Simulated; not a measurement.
**Run report: HfS$_{2}$, single-point calculation**

System: HfS$_{2}$ (3 atoms in the cell).
Method: DFT, LDA, paw_fr, spin-orbit coupling.

The structure derives from a Materials Project entry. Figures and captions count atoms from 1; the log counts them from 0 in places.

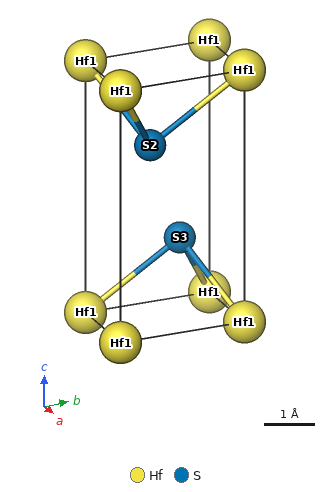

Figure 1. The input geometry (ball-and-stick view of the cell of the calculation, seen slightly off an axis; atoms are numbered from 1 in the order of the input). Near neighbours in the crystal (not all of them lie inside the picture): Hf has 6 S at 2.46 Å; S has 3 Hf at 2.46 Å.

**Summary**

- outcome: converged
- space group (tolerance 0.01 Å): P-3m1 (164)
- electrons treated: 38
- free energy: −17238.2167 eV
- Fermi energy: 13.294 eV
- gap on the k-point mesh: 0.14 eV
- net moment of the cell: 0.00 μB
- integrated absolute moment: 0.00 μB
- pressure: 11.71 GPa
- largest force (length of the vector): 0.010 eV/Å
- hardware: 1 thread of Arm Neoverse N1, 24 GiB of memory available, shared host
- wall time: 45 s
- peak memory: 0.59 GiB

**Notes**

Settings chosen away from the usual ones: hamiltonian.pseudopotentials set to {"kind": "paw_fr"}; magnetization set to {"noncollinear": true, "spin_orbit": true}; kpoints.mp_grid.shift set to [0.5, 0.5, 0.5]; kpoints.mp_grid.grid set to [8, 8, 4] (from [12, 12, 6]). These settings are looser than, or depart from, a standard set-up, so the numbers are not reference values for this system. Warnings of the run: the k-point mesh lowers the symmetry that the run can use.

**Input**
```yaml
crystal:
  lattice:
    - [3.4037680128, 0.0, 0.0]
    - [-1.7018840064, 2.9477495677, 0.0]
    - [0.0, 0.0, 5.2210858548]
  atoms:
    - { symbol: Hf, position: [0.0, 0.0, 0.0] }
    - { symbol: S, position: [0.6666666667, 0.3333333333, 0.7166422724] }
    - { symbol: S, position: [0.3333333333, 0.6666666667, 0.2833577276] }
basis:
  ecutwfc: 420
kpoints:
  mp_grid: { grid: [8, 8, 4], shift: [0.5, 0.5, 0.5] }
hamiltonian:
  xc: lda
  pseudopotentials: { kind: paw_fr }
scf:
  occupations: { method: fixed }
output:
  forces: true
  eigenvalues: true
  stress: true
magnetization:
  noncollinear: true
  spin_orbit: true
```

Run as:
```bash
dft run input.yaml --threads 1 --pin off --max-ram 3072MiB --backend cpu --events-out ev --progress --plain --runs-dir out
```

**What the program printed**
```
Warning: crystal.symmetry: narrowed to the stabiliser of the k-point mesh — unitary ops 12 → 4, anti-unitary 12 → 4; excluded 16 operations that carry a point of the 8×8×4 mesh (shift [0.5, 0.5, 0.5]) off the mesh (the run samples exactly the mesh kpoints.mp_grid names, as under crystal.symmetry.detect: false, and its converged state has the mesh's symmetry, not the crystal's; ε∞, the Born charges and the force constants of a linear response (`dielectric:` by the response, `phonons.method: dfpt`) are averaged over those of the crystal's operations that the state keeps within a tolerance, where `mesh_tensors`, `unaveraged_element` or `gamma_mean_max_change_ev_ang2` stands beside them; a row that `dielectric.field_direction` solves alone is averaged likewise, with nothing beside; a Γ-centred mesh of equal divisions is mapped onto itself by every operation and keeps the whole group, as does a half-shifted one under kpoints.further_shifts: images)
Engine: dft, aarch64-unknown-linux-gnu
Pseudopotentials: kind: paw_fr
Pseudopotential: Hf, paw_fr, valence charge 26, recommended cutoff 420 eV (normal), Hf.paw#standard-fr
Pseudopotential: S, paw_fr, valence charge 6, recommended cutoff 420 eV (normal), S.paw#standard-fr
Functional definition: SPW92
  exchange = slater_x
  correlation = pw_c
non-collinear run that drives no moment, with spin-orbit: no starting moment large enough to seed its density (crystal.atoms[].spin), no starting occupations that ask for one, no magnetisation constraint and no magnetic field, so the semilocal B_xc is pinned to zero
Crystal: 3 atoms, lattice volume = 52.386 Å³
Basis set: ecut = 420 eV, 1037 PW (Γ)
Bands: 46, of which v1, the nominal top of the filled ones, is band 38 counted from 1 (37 counted from 0)
Symmetry: 4 space group operations + 4 with time reversal
k-points: 72 of 256
Projection manifold: j_resolved (fully-relativistic pseudo-atomic orbitals)
Non-local potential: Hf, projectors of the file, l = 0: 3, l = 1: 4, l = 2: 4, l = 3: 6
Non-local potential: S, projectors of the file, l = 0: 2, l = 1: 4, l = 2: 4
PAW form: soft (Blöchl's): semilocal exchange-correlation on the pseudo side does not see the compensation charge
PAW frozen core: Hf, regenerated for the run's functional, and the local potential with it (the file was generated under x = pbe(κ = 0.804, μ = 0.2195149727645171), c = pbe(β = 0.06672455060314922))
PAW frozen core: S, regenerated for the run's functional, and the local potential with it (the file was generated under x = pbe(κ = 0.804, μ = 0.2195149727645171), c = pbe(β = 0.06672455060314922))
PAW one-centre angular grid: Hf, 590 points (default); XC on 64 Gauss nodes
PAW one-centre angular grid: S, 110 points (default); XC on 64 Gauss nodes
Initial density: superposition of atomic densities (chi_scale 0.1, normalization cell, long waves kept (reshape's long-wave potential 0.03 eV rms))
Initial wavefunctions: pseudopotential atomic-orbital guess
Functional: x = slater, c = lda
SCF iter   1: F=—  HF=-17241.248932 eV  |F-HF|=—  |Δ(HF+E_count)|=         —  Δρ=8.88e-2  dr2=1.52e1  dr2_m=0.00e0 (ungated)  ethr=3.10e-3  |M|=0.00e0 ∫|m|=0.00e0 μB  |m|>n=0.0e0 m-floor=0.0e0 τ_xc=0.0e0  β_m=0.30  ⟨swp⟩=5.0  Hψ=6389  notcnv=0  defer=260
preconditioner: auto → Resta (q_TF=auto, 2.586 Å⁻¹)  ε∞=6.0  [insulator: Δε(μ)=0.021 eV  Ē_g=12.512 eV  n_scr=22 (ndim 8)  ℏωp=28.1 eV  f_vac=0.000  ε∞_Penn≈6.0]
spin=Noncollinear: Resta preconditioning applied to the charge; magnetization (m_x, m_y, m_z) channels mix plain (no charge-response kernel on spin).
SCF iter   2: F=—  HF=-17239.105637 eV  |F-HF|=—  |Δ(HF+E_count)|=    2.14e0  Δρ=4.42e-2  dr2=3.63e0  dr2_m=0.00e0 (ungated)  ethr=3.10e-3  |M|=0.00e0 ∫|m|=0.00e0 μB  |m|>n=0.0e0 m-floor=0.0e0 τ_xc=0.0e0  β_m=0.42  ⟨swp⟩=4.0  Hψ=3706  notcnv=0  defer=276
SCF iter   3: F=—  HF=-17238.311334 eV  |F-HF|=—  |Δ(HF+E_count)|=   7.94e-1  Δρ=1.71e-2  dr2=3.46e-1  dr2_m=0.00e0 (ungated)  ethr=3.10e-3  |M|=0.00e0 ∫|m|=0.00e0 μB  |m|>n=0.0e0 m-floor=0.0e0 τ_xc=0.0e0  β_m=0.48  ⟨swp⟩=3.0  Hψ=2306  notcnv=0  defer=282
SCF iter   4: F=—  HF=-17238.223407 eV  |F-HF|=—  |Δ(HF+E_count)|=   8.79e-2  Δρ=7.81e-3  dr2=3.38e-2  dr2_m=0.00e0 (ungated)  ethr=9.11e-4  |M|=0.00e0 ∫|m|=0.00e0 μB  |m|>n=0.0e0 m-floor=0.0e0 τ_xc=0.0e0  β_m=0.55  ⟨swp⟩=2.8  Hψ=2692  notcnv=0  defer=288
SCF iter   5: F=—  HF=-17238.217314 eV  |F-HF|=—  |Δ(HF+E_count)|=   6.09e-3  Δρ=2.86e-3  dr2=3.83e-3  dr2_m=0.00e0 (ungated)  ethr=8.89e-5  |M|=0.00e0 ∫|m|=0.00e0 μB  |m|>n=0.0e0 m-floor=0.0e0 τ_xc=0.0e0  β_m=0.70  ⟨swp⟩=2.0  Hψ=2801  notcnv=0  defer=288
SCF iter   6: F=—  HF=-17238.216674 eV  |F-HF|=—  |Δ(HF+E_count)|=   6.40e-4  Δρ=6.67e-4  dr2=3.57e-4  dr2_m=0.00e0 (ungated)  ethr=1.01e-5  |M|=0.00e0 ∫|m|=0.00e0 μB  |m|>n=0.0e0 m-floor=0.0e0 τ_xc=0.0e0  β_m=0.77  ⟨swp⟩=2.5  Hψ=2772  notcnv=0  defer=288
SCF iter   7: F=—  HF=-17238.216683 eV  |F-HF|=—  |Δ(HF+E_count)|=   9.63e-6  Δρ=1.98e-4  dr2=3.07e-5  dr2_m=0.00e0 (ungated)  ethr=9.40e-7  |M|=0.00e0 ∫|m|=0.00e0 μB  |m|>n=0.0e0 m-floor=0.0e0 τ_xc=0.0e0  β_m=0.88  ⟨swp⟩=2.0  Hψ=2899  notcnv=0  defer=270
SCF iter   8: F=—  HF=-17238.216681 eV  |F-HF|=—  |Δ(HF+E_count)|=   2.33e-6  Δρ=3.47e-5  dr2=1.05e-6  dr2_m=0.00e0 (ungated)  ethr=8.08e-8  |M|=0.00e0 ∫|m|=0.00e0 μB  |m|>n=0.0e0 m-floor=0.0e0 τ_xc=0.0e0  β_m=0.93  ⟨swp⟩=2.0  Hψ=2868  notcnv=0  defer=194
SCF iter   9: F=-17238.216681 eV  HF=-17238.216681 eV  |F-HF|=5.17e-8  |Δ(HF+E_count)|=   1.04e-7  Δρ=1.15e-5  dr2=7.37e-8  dr2_m=0.00e0 (ungated)  ethr=2.63e-10  |M|=0.00e0 ∫|m|=0.00e0 μB  |m|>n=0.0e0 m-floor=0.0e0 τ_xc=0.0e0  ⟨swp⟩=11.2  Hψ=8284  notcnv=0
SCF 1 converged in 9 iterations: F = -17238.216681 eV  dr2 = 7.37e-8
  greatest PAW one-centre occupation: 0.997 electrons in one spin orbital (limit 2), on the Hf atom at site 0 (counted from 0), in its partial waves of l = 3
SCF converged after 9 iterations
Magnetization: |M| = 0.0000 μB,  M = (+0.0000, +0.0000, +0.0000) μB
Absolute magnetization: 0.0000 μB (∫|m|)
  site 0: m = (+0.0000, +0.0000, +0.0000) μB, |m| = 0.0000 μB  (R = 1.01 Å)
  site 1: m = (+0.0000, +0.0000, +0.0000) μB, |m| = 0.0000 μB  (R = 1.01 Å)
  site 2: m = (+0.0000, +0.0000, +0.0000) μB, |m| = 0.0000 μB  (R = 1.01 Å)
Free energy (F): -17238.216681 eV
Harris-Foulkes:  -17238.216681 eV  (|F-HF|=5.17e-8)
Internal energy: -17238.216681 eV  (E = F + TS)
E sigma→0 (E₀):  -17238.216681 eV
Fermi energy:    13.294010 eV
--- Per-component energies (eV) ---
  E_band       = -57.012162
  E_kinetic    = 646.818355
  E_local      = -7152.538787  (includes V_loc(G=0)·N_el)
  E_nonlocal   = -1173.556256
  E_hartree    = 3333.606083
  E_xc         = -493.728625
  E_vxc        = -447.133850  (∫ρ·V_xc dr)
  E_paw        = -7842.125273  (= ΣΔE_a)
  E_vpaw       = 1402.197260  (= ΣTr[D̂ρ^β])
  E_aug_tail   = 0.000001  (compensation charges beyond the density's cutoff)
  E_ewald      = -4559.462459
  E_core_change = 2.770279  (= ΣΔE_core)
  E_smearing   = -0.000000  (= −TS)
  E_closure    = 0.000000  (closes the sum)
  Σ components = -17238.216681   (vs F -17238.216681, Δ=0.00e0)
--- Forces (eV/Å), atoms counted from 1 ---
  atom   1  Hf     0.00000000     0.00000000     0.00000000
  atom   2  S     -0.00011993     0.00006924     0.01016867
  atom   3  S      0.00011993    -0.00006924    -0.01016867
  max |Σ_I F_I| component: 0.00e0 eV/Å
--- Stress (GPa, compression-positive) ---
       11.554294       0.145498      -0.002343
        0.145498      11.722301       0.001353
       -0.002343       0.001353      11.850034
  P = ⅓ Tr σ = 11.7089 GPa (117.089 kbar)
--- Band table (eV; the first three rows and the last of 72) ---
  k-point 0: bands = ["-48.3968", "-48.3968", "-22.8120", "-22.8120", "-15.1457", "-15.1457", "-14.9880", "-14.9880", "-1.0786", "-1.0786", "0.5819", "0.5819", "0.6619", "0.6619", "0.6632", "0.6632", "1.3740", "1.3740", "2.3964", "2.3964", "2.4061", "2.4061", "2.4132", "2.4132", "2.4909", "2.4909", "7.1283", "7.1283", "9.8973", "9.8973", "10.1697", "10.1697", "11.9998", "11.9998", "12.7020", "12.7020", "13.1579", "13.1579", "15.0252", "15.0252", "15.1625", "15.1625", "15.7859", "15.7859", "17.8029", "17.8029"]
  k-point 1: bands = ["-48.3968", "-48.3968", "-22.8122", "-22.8122", "-15.1481", "-15.1481", "-14.9879", "-14.9879", "-0.5303", "-0.5303", "0.3345", "0.3345", "0.6616", "0.6616", "0.6643", "0.6643", "0.7640", "0.7640", "2.3921", "2.3921", "2.4062", "2.4062", "2.4136", "2.4136", "2.4272", "2.4272", "8.4839", "8.4839", "9.8547", "9.8547", "10.2479", "10.2479", "11.3412", "11.3412", "11.9192", "11.9192", "12.4053", "12.4053", "14.9958", "14.9958", "15.1308", "15.1308", "16.3271", "16.3271", "18.2625", "18.2625"]
  k-point 2: bands = ["-48.3913", "-48.3913", "-22.8352", "-22.8352", "-15.1791", "-15.1791", "-15.0633", "-15.0633", "-0.5788", "-0.5788", "0.5956", "0.5956", "0.6619", "0.6619", "0.6705", "0.6705", "1.3483", "1.3483", "2.4014", "2.4014", "2.4054", "2.4054", "2.4125", "2.4125", "2.4756", "2.4756", "7.5700", "7.5700", "9.6806", "9.6806", "10.0007", "10.0007", "10.2250", "10.2250", "12.0286", "12.0286", "12.8384", "12.8384", "14.4206", "14.4206", "15.9495", "15.9495", "16.6378", "16.6378", "18.0580", "18.0580"]
  k-point 71: bands = ["-48.3817", "-48.3817", "-22.8759", "-22.8759", "-15.3306", "-15.3306", "-15.0882", "-15.0882", "0.5131", "0.5131", "0.6504", "0.6504", "0.6619", "0.6619", "0.7903", "0.7903", "1.0310", "1.0310", "2.3970", "2.3970", "2.4027", "2.4027", "2.4215", "2.4215", "2.4713", "2.4713", "7.3744", "7.3744", "9.2998", "9.2998", "9.9459", "9.9459", "10.3347", "10.3347", "10.3712", "10.3712", "11.3965", "11.3965", "13.6364", "13.6364", "17.5411", "17.5411", "17.8629", "17.8629", "19.2590", "19.2590"]
```
